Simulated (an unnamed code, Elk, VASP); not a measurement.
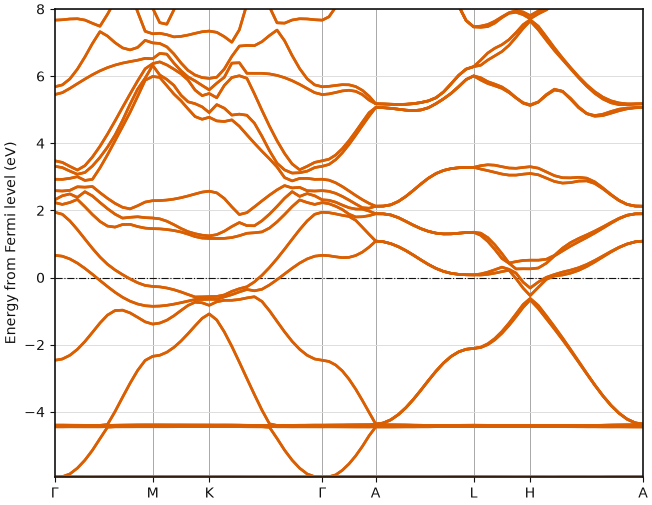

Band structure. Energies are counted from the Fermi level. The path runs straight from each named point to the next.

Question: Which system does the plot belong to?
A. NiAs-type TaN, space group P6_3/mmc (No. 194), 4 atoms in the cell (a = 2.922 Å, c = 5.917 Å (hexagonal axes)); PBEsol
B. zincblende GaSb, space group F-43m (No. 216), 2 atoms in the primitive cell (cubic a = 6.118 Å); RPBE
C. hcp Lu, space group P6_3/mmc (No. 194), 2 atoms in the cell (a = 3.503 Å, c = 5.551 Å (hexagonal axes)); LDA+SOC

Answer: C. A metal: 4 spinor bands cross the Fermi level along this path (the two partners of a degenerate pair count as two). At Γ the nearest levels lie 2.46 eV below and 0.66 eV above the Fermi level. A hexagonal (primitive) lattice: the path Γ–M–K–Γ–A–L–H–A runs through the special points of its Brillouin zone.

Computed with Elk 11.2.3 (patched build): LDA, all-electron APW+lo, spin-orbit coupling, no magnetisation, 9×9×5 k mesh, Fermi-Dirac smearing of 0.05 eV.

Semilocal functionals put the filled 4f levels of Lu too high.

One program was a development build of the unnamed code.
